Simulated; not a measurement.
**Single-point calculation of HgBr**

HgBr (4 atoms in the cell), computed with DFT, PBEsol, plane waves, PAW, no spin polarisation.

The structure derives from an entry of the Crystallography Open Database. Figures and captions count atoms from 1; the log counts them from 0 in places.

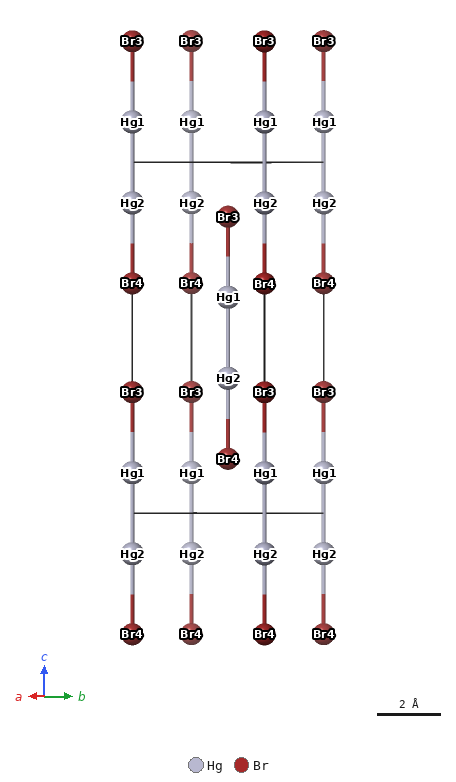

**Figure 1.** The input geometry (ball-and-stick view of the cell 2 times as large as that of the calculation, set on its symmetry axes, seen at an oblique angle; atoms are numbered from 1 in the order of the input). An atom can appear more than once, as a periodic image. Near neighbours in the periodic cell (some may lie outside the picture): Hg has 1 Br at 2.56 Å and 1 Hg at 2.58 Å; Br has 1 Hg at 2.56 Å.

## Input
```yaml
crystal:
  lattice:
    - [-2.30628568083, 2.30628568083, 5.58617410284]
    - [2.30628568083, -2.30628568083, 5.58617410284]
    - [2.30628568083, 2.30628568083, -5.58617410284]
  atoms:
    - { symbol: Hg, position: [0.115456393195, 0.115456393195, 0.0] }
    - { symbol: Hg, position: [0.884543606805, 0.884543606805, 0.0] }
    - { symbol: Br, position: [0.344957720883, 0.344957720883, 0.0] }
    - { symbol: Br, position: [0.655042279117, 0.655042279117, 0.0] }
kpoints:
  mp_grid: { grid: [8, 8, 8] }
scf:
  occupations: { method: fixed }
hamiltonian:
  xc: pbesol
  pseudopotentials: { kind: paw }
output:
  forces: true
  stress: true
  eigenvalues: true
  eigenstates:
    nscf_kmesh: { grid: [10, 10, 10] }
    de_dk: true
    e_range: [-9, 11.83417932894]
  optics:
    e_range: [0, 25]
    de: 0.2
    sigma: 0.25
    bands: { spectra_wanted_up_to: 25 }
    nscf_kmesh: { grid: [10, 10, 10] }
checkpoint:
  write: ck
  write_wavefunctions: false
basis:
  xc_grid: 2
```

Hardware: 2 threads of Intel Xeon (Granite Rapids), 32 GiB of memory available, shared host.

Launched with:
```bash
dft run input.yaml --threads 2 --pin off --max-ram 6144MiB --backend cpu --events-out ev --progress --plain --runs-dir out
```

## Log
```
Engine: dft, x86_64-unknown-linux-gnu
Pseudopotentials: kind: paw
Pseudopotential: Hg, paw, valence charge 20, recommended cutoff 420 eV (normal), Hg.paw
Pseudopotential: Br, paw, valence charge 7, recommended cutoff 420 eV (normal), Br.paw
Functional definition: PBEsol
  exchange = pbesol_x
  correlation = pbesol_c
Crystal: 4 atoms, lattice volume = 118.850 Å³
Basis set: ecut = 420 eV, 2347 PW (Γ), exchange–correlation on 90×90×90 points (8 copies of the dense FFT grid, shifted against one another)
Bands: 33, of which v1, the nominal top of the filled ones, is band 27 counted from 1 (26 counted from 0)
Symmetry: 16 space group operations
Space group: I4/mmm (ITA 139), of the structure as read, at distance tolerance 4.9e-5 Å
k-points: 59 of 512
Non-local potential: Hg, projectors of the file, l = 0: 3, l = 1: 2, l = 2: 2, l = 3: 1
Non-local potential: Br, projectors of the file, l = 0: 2, l = 1: 2, l = 2: 2
PAW form: soft (Blöchl's): semilocal exchange-correlation on the pseudo side does not see the compensation charge
PAW frozen core: Hg, regenerated for the run's functional, and the local potential with it (the file was generated under x = pbe(κ = 0.804, μ = 0.2195149727645171), c = pbe(β = 0.06672455060314922))
PAW frozen core: Br, regenerated for the run's functional, and the local potential with it (the file was generated under x = pbe(κ = 0.804, μ = 0.2195149727645171), c = pbe(β = 0.06672455060314922))
PAW one-centre angular grid: Hg, 590 points (default); XC on 64 Gauss nodes
PAW one-centre angular grid: Br, 110 points (default); XC on 64 Gauss nodes
Initial density: superposition of atomic densities (neutral atoms: chi_scale 0, normalization atom), corrected by the library's trained network
Initial wavefunctions: pseudopotential atomic-orbital guess
Functional: x = pbesol(κ = 0.804, μ = 0.12345679012345678), c = pbesol(β = 0.046)
SCF iter   1: F=—  HF=-32810.573605 eV  |F-HF|=—  |Δ(HF+E_count)|=         —  Δρ=2.43e-3  dr2=9.23e-3  ethr=1.77e-3  ⟨swp⟩=5.0  Hψ=6987  notcnv=0  defer=211
preconditioner: auto → Resta (q_TF=auto, 2.392 Å⁻¹)  ε∞=4.9  [insulator: Δε(μ)=1.954 eV  Ē_g=10.639 eV  n_scr=32 (ndim 8)  ℏωp=21.0 eV  f_vac=0.078  ε∞_Penn≈4.9]
SCF iter   2: F=—  HF=-32810.573159 eV  |F-HF|=—  |Δ(HF+E_count)|=   4.46e-4  Δρ=1.27e-3  dr2=2.62e-3  ethr=1.71e-5  ⟨swp⟩=3.0  Hψ=4220  notcnv=0  defer=232
SCF iter   3: F=—  HF=-32810.572712 eV  |F-HF|=—  |Δ(HF+E_count)|=   4.47e-4  Δρ=2.81e-4  dr2=1.08e-4  ethr=4.85e-6  ⟨swp⟩=2.0  Hψ=3099  notcnv=0  defer=232
SCF iter   4: F=—  HF=-32810.572738 eV  |F-HF|=—  |Δ(HF+E_count)|=   2.58e-5  Δρ=1.18e-4  dr2=2.23e-5  ethr=1.99e-7  ⟨swp⟩=2.2  Hψ=2735  notcnv=0  defer=203
SCF iter   5: F=—  HF=-32810.572770 eV  |F-HF|=—  |Δ(HF+E_count)|=   3.20e-5  Δρ=2.86e-5  dr2=1.61e-6  ethr=4.12e-8  ⟨swp⟩=2.1  Hψ=2765  notcnv=0  defer=161
SCF iter   6: F=—  HF=-32810.572690 eV  |F-HF|=—  |Δ(HF+E_count)|=   7.95e-5  Δρ=9.49e-6  dr2=1.35e-7  ethr=2.98e-9  ⟨swp⟩=2.0  Hψ=2974  notcnv=0  defer=106
SCF iter   7: F=—  HF=-32810.572690 eV  |F-HF|=—  |Δ(HF+E_count)|=   2.68e-7  Δρ=2.21e-6  dr2=5.38e-9  ethr=2.50e-10  ⟨swp⟩=2.0  Hψ=2900  notcnv=0  defer=106
SCF iter   8: F=—  HF=-32810.572690 eV  |F-HF|=—  |Δ(HF+E_count)|=   6.74e-9  Δρ=4.82e-7  dr2=4.08e-10  ethr=9.97e-12  ⟨swp⟩=2.6  Hψ=3526  notcnv=0  defer=107
SCF iter   9: F=—  HF=-32810.572690 eV  |F-HF|=—  |Δ(HF+E_count)|=  4.29e-10  Δρ=1.26e-7  dr2=3.58e-11  ethr=1.00e-12  ⟨swp⟩=2.1  Hψ=2823  notcnv=0  defer=107
SCF iter  10: F=-32810.572690 eV  HF=-32810.572690 eV  |F-HF|=7.28e-12  |Δ(HF+E_count)|=  4.37e-11  Δρ=4.90e-8  dr2=3.48e-12  ethr=1.00e-12  ⟨swp⟩=12.7  Hψ=12415  notcnv=0
SCF 1 converged in 10 iterations: F = -32810.572690 eV  dr2 = 3.48e-12
  greatest PAW one-centre occupation: 1.000 electrons in one spin orbital (limit 2), on the Hg atom at site 1 (counted from 0), in its partial waves of l = 0
```

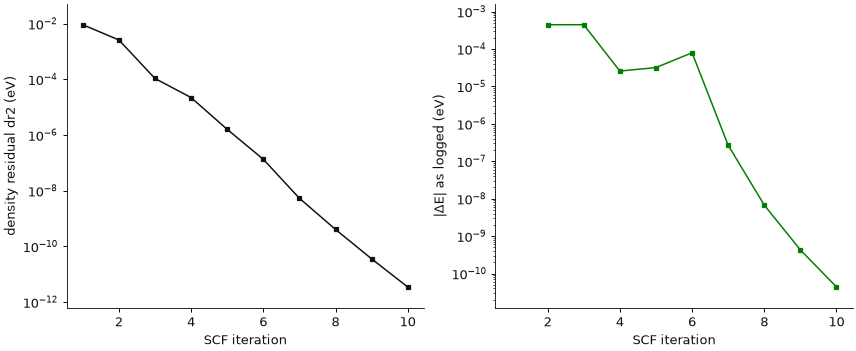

**Figure 2.** Convergence of the self-consistent field: density residual dr2 and size of the energy change against the SCF iteration. The residual falls at every step.

```
NSCF: frozen V_eff on 102 k-points
Optics k sum: 0 of 102 k-points
Optics k sum: 6 of 102 k-points
Optics k sum: 11 of 102 k-points
Optics k sum: 16 of 102 k-points
Optics k sum: 21 of 102 k-points
Optics k sum: 26 of 102 k-points
Optics k sum: 31 of 102 k-points
Optics k sum: 36 of 102 k-points
Optics k sum: 41 of 102 k-points
Optics k sum: 46 of 102 k-points
Optics k sum: 51 of 102 k-points
Optics k sum: 57 of 102 k-points
Optics k sum: 62 of 102 k-points
Optics k sum: 67 of 102 k-points
Optics k sum: 72 of 102 k-points
Optics k sum: 77 of 102 k-points
Optics k sum: 82 of 102 k-points
Optics k sum: 87 of 102 k-points
Optics k sum: 92 of 102 k-points
Optics k sum: 97 of 102 k-points
Optics k sum: 102 of 102 k-points
Optics k sum: 0 of 102 k-points
Optics k sum: 6 of 102 k-points
Optics k sum: 11 of 102 k-points
Optics k sum: 16 of 102 k-points
Optics k sum: 21 of 102 k-points
Optics k sum: 26 of 102 k-points
Optics k sum: 31 of 102 k-points
Optics k sum: 36 of 102 k-points
Optics k sum: 41 of 102 k-points
Optics k sum: 46 of 102 k-points
Optics k sum: 51 of 102 k-points
Optics k sum: 57 of 102 k-points
Optics k sum: 62 of 102 k-points
Optics k sum: 67 of 102 k-points
Optics k sum: 72 of 102 k-points
Optics k sum: 77 of 102 k-points
Optics k sum: 82 of 102 k-points
Optics k sum: 87 of 102 k-points
Optics k sum: 92 of 102 k-points
Optics k sum: 97 of 102 k-points
Optics k sum: 102 of 102 k-points
NSCF: frozen V_eff on 1 k-points
NSCF: frozen V_eff on 1 k-points
NSCF: frozen V_eff on 1 k-points
NSCF: frozen V_eff on 102 k-points
output.optics: what the bands over the 104 summed would add to eps1, eps2 and the energy-loss function is held between a lower and an upper bound (5 Lanczos steps). eps1, eps2 and their loss function (loss_summed_bands) are given on every row as the summed bands alone make them. Along an axis, on a row where the two bounds hold the loss function to about 1 % of the greater of itself and 0.5 % of |1/eps|, its cell (loss_completed) is given, with the completed eps1 and eps2 that it is formed of (a cell that is left empty reads nan in the table and null in the record). The two bounds hold it so along every axis on all 126 rows up to 25.000 eV. The run works to bound the rows up to 25.000 eV and no higher ones: a peak of the loss function over that energy may be left empty with no warning. To have the run work for it, set output.optics.bands.spectra_wanted_up_to to a higher energy. perfect_screening_sum, loss_f_sum_n_eff and, beside carriers, perfect_screening_limit are those of loss_summed_bands: over the bounded function the two sums would run over rows that are not all bounded, and lack what the bands left out lay past the top of the energy grid. Bounded is said of the bands left out alone, which are those that the basis at basis.ecutwfc holds: it says nothing of that cutoff, of the k-point mesh, of what the sum inside its cells errs by (eps2_relative_error), of the factors of all_electron_strengths, nor of how far the SCF is converged. The bands left out are taken at the k-points, and what their mean over the points' cells stands off that by is in neither bound: the run's estimate of it, which the test of a row counts in, is 0.02 % of |eps| at the most among the values given; where the mean stood off by over 0.5 % the points' spread read 0.1 to 3 times that
SCF converged after 10 iterations
Free energy (F): -32810.572690 eV
Harris-Foulkes:  -32810.572690 eV  (|F-HF|=7.28e-12)
Internal energy: -32810.572690 eV  (E = F + TS)
E sigma→0 (E₀):  -32810.572690 eV
Fermi energy:    6.087148 eV
--- Per-component energies (eV) ---
  E_band       = -1061.686733
  E_kinetic    = 1472.909087
  E_local      = -7521.735077  (includes V_loc(G=0)·N_el)
  E_nonlocal   = 294.996415
  E_hartree    = 3166.269213
  E_xc         = -958.554675
  E_vxc        = -727.937263  (∫ρ·V_xc dr)
  E_paw        = -24008.142163  (= ΣΔE_a)
  E_vpaw       = -912.460244  (= ΣTr[D̂ρ^β])
  E_aug_tail   = 0.001811  (compensation charges beyond the density's cutoff)
  E_ewald      = -5257.159144
  E_core_change = 0.841843  (= ΣΔE_core)
  E_smearing   = -0.000000  (= −TS)
  E_closure    = -0.000000  (closes the sum)
  Σ components = -32810.572690   (vs F -32810.572690, Δ=0.00e0)
--- Forces (eV/Å), atoms counted from 1 ---
  atom   1  Hg     0.00000000    -0.00000000    -0.00134997
  atom   2  Hg    -0.00000000    -0.00000000     0.00134997
  atom   3  Br     0.00000000    -0.00000000     0.00099725
  atom   4  Br    -0.00000000     0.00000000    -0.00099725
  max |Σ_I F_I| component: 4.32e-17 eV/Å
--- Stress (GPa, compression-positive) ---
       -0.006171       0.000000       0.000000
        0.000000      -0.006171       0.000000
       -0.000000      -0.000000       0.013216
  P = ⅓ Tr σ = 0.0003 GPa (0.003 kbar)
--- Band table (eV; the first three rows and the last of 59) ---
  k-point 0: bands = ["-107.4171", "-107.4099", "-55.9927", "-55.8448", "-55.7722", "-55.7722", "-55.7591", "-55.7591", "-8.2006", "-7.5991", "-0.9860", "0.1864", "0.1864", "0.7754", "0.7946", "0.9308", "1.0042", "1.0042", "1.0340", "1.3374", "2.9517", "3.1429", "3.1910", "4.3298", "4.3298", "4.8015", "4.8015", "9.1345", "11.9046", "11.9046", "12.8452", "13.0109", "14.0452"]
  k-point 1: bands = ["-107.4171", "-107.4099", "-55.9927", "-55.8448", "-55.7722", "-55.7722", "-55.7592", "-55.7591", "-8.1570", "-7.6149", "-0.9806", "0.1475", "0.1818", "0.7526", "0.7911", "0.9048", "0.9115", "1.0265", "1.1169", "1.2981", "2.5939", "2.9736", "3.2311", "4.2360", "4.7476", "4.8725", "5.3854", "9.2330", "10.7080", "11.4366", "13.1169", "13.3197", "14.0622"]
  k-point 2: bands = ["-107.4171", "-107.4099", "-55.9927", "-55.8448", "-55.7723", "-55.7723", "-55.7592", "-55.7591", "-8.0544", "-7.6589", "-0.9709", "0.0620", "0.1720", "0.7060", "0.8344", "0.8684", "0.8708", "1.0562", "1.1842", "1.2547", "2.2597", "2.8738", "3.5156", "4.0090", "4.5881", "5.4581", "5.4942", "9.4581", "10.4360", "10.9482", "12.4488", "12.9167", "13.4843"]
  k-point 58: bands = ["-107.4171", "-107.4099", "-55.9926", "-55.8449", "-55.7723", "-55.7723", "-55.7591", "-55.7591", "-8.0064", "-7.7942", "-0.9877", "0.0658", "0.0658", "0.7189", "0.8036", "0.8465", "0.9800", "0.9889", "1.2731", "1.2731", "2.0615", "3.5635", "3.8180", "3.8180", "5.0823", "5.0823", "5.3329", "8.4888", "11.3759", "12.4743", "13.3128", "13.3128", "14.7020"]
--- Fermi surface from the table of eigenstates not read: on its mesh, or on one of the eight of every second point, the electrons fill whole bands (an insulator's do; a metal wants a denser output.eigenstates.nscf_kmesh) ---
```

## Summary

- outcome: converged
- space group (tolerance 0.01 Å): I4/mmm (139)
- electrons treated: 54
- free energy: −32810.5727 eV
- Fermi energy: 6.087 eV
- gap on the k-point mesh: 1.96 eV
- pressure: 0.00 GPa
- largest force (length of the vector): 0.001 eV/Å
- wall time: 79 s (CPU time 2.3 min)
- peak memory: 2.6 GiB

## Remarks

Settings chosen away from the usual ones: basis.xc_grid = 2. Spin–orbit coupling is left out, which matters for Hg.
